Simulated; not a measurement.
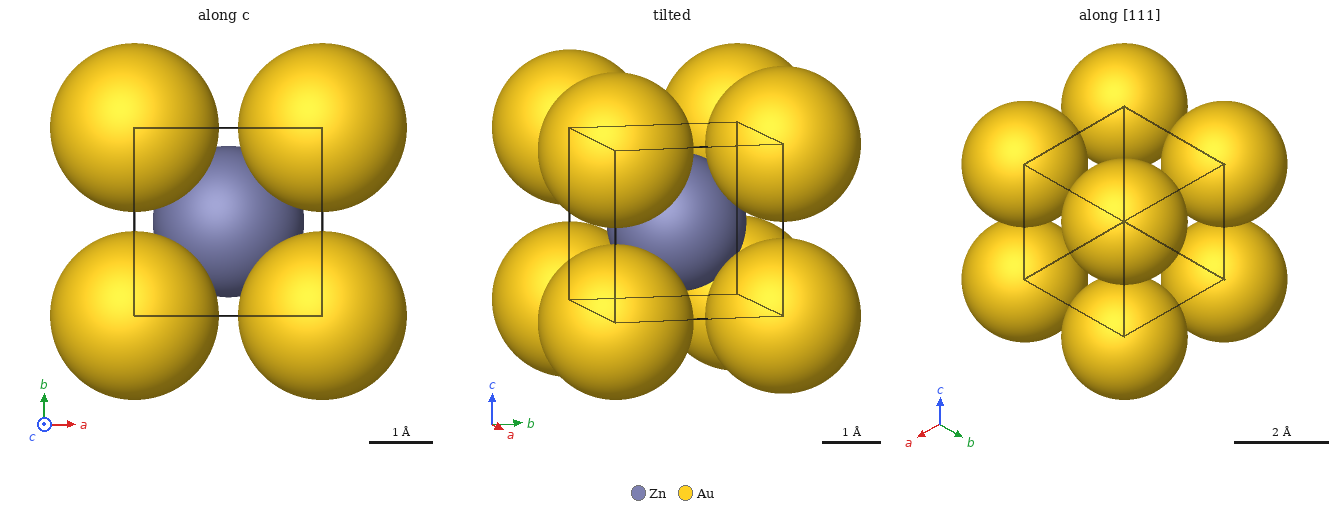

Structure drawing (space-filling), viewed along the c axis, slightly off an axis and along [111]. The outline marks the conventional unit cell. Cell: a = 3.029 Å, b = 3.029 Å, c = 3.029 Å, α = 90.00°, β = 90.00°, γ = 90.00°.

Summary of the structure:

The solid is ZnAu. The symmetry is that of Pm-3m (No. 221), on a primitive cubic lattice. This arrangement goes by the name caesium chloride (CsCl, B2) type. With Z = 1, the cell contains 1 Zn, 1 Au. About every Zn there are eight Au in a cubic arrangement at about 2.6 Å. Au is linked to eight Zn in a cubic arrangement at about 2.6 Å.

Its origin is a structure as deposited in the Crystallography Open Database. The cell was then strained or its atoms displaced on purpose. It was run through an electronic-structure code as a DFT input.

At this level of theory the cell isn't at rest (compressed, at 21 GPa), so its distances can differ from those at equilibrium, the more so the softer the solid.

Cost: the r2SCAN single point behind this (2 atoms in its input) needed 12 s (wall time) on one thread (processor not recorded). The command was `dft run input.yaml --threads 1 --pin off --max-ram 1331MiB --backend cpu --events-out ev --progress --plain --runs-dir out`. The program was a development build.
